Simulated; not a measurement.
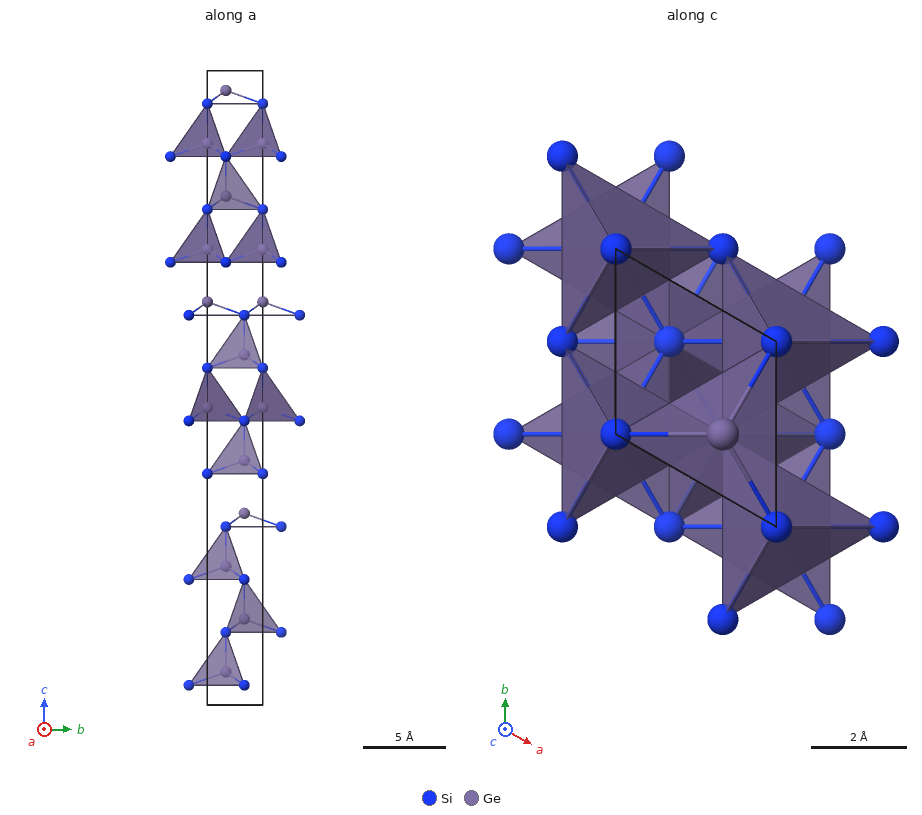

Polyhedral drawing of the structure, looking along the a axis and along the c axis. The outline marks the conventional unit cell. Some neighbours outside the box are added.

SiGe, space group R3m (No. 160), a = 3.90 Å, b = 3.90 Å, c = 38.70 Å, α = 90.00°, β = 90.00°, γ = 120.00°.

Level of theory and settings: unnamed code, DFT PBEsol, scalar-relativistic, plane waves, PAW, E_cut = 420 eV, k-points about 0.19 Å⁻¹ apart, Gaussian smearing of 0.03 eV, no spin polarisation.

**Does it come out as a metal, or with a gap?**

A metal: bands cross the Fermi level.

**Would the cell expand or shrink if it could?**

The computed pressure is -0.4 GPa (stretched: it would shrink). The stress isn't hydrostatic: its largest component is 1.2 GPa in size.

Origin of the cell: a structure listed in the Materials Project. The cell was then strained or its atoms displaced on purpose. A calculation with the program used it as input.

At this level of theory the run's own cell isn't at rest (force components up to 0.7 eV/Å), so its distances can differ from those at equilibrium, the more so the softer the solid.

Run time: the PBEsol single point behind this (8 atoms in its input) took 32 s on 2 threads of Intel Xeon Platinum 8259CL (Skylake/Cascade Lake), with a peak memory of 0.78 GiB. Command: `dft run input.yaml --threads 2 --pin off --max-ram 5120MiB --backend cpu --events-out ev --progress --plain --runs-dir out`. The host was shared, and the program was a development build.
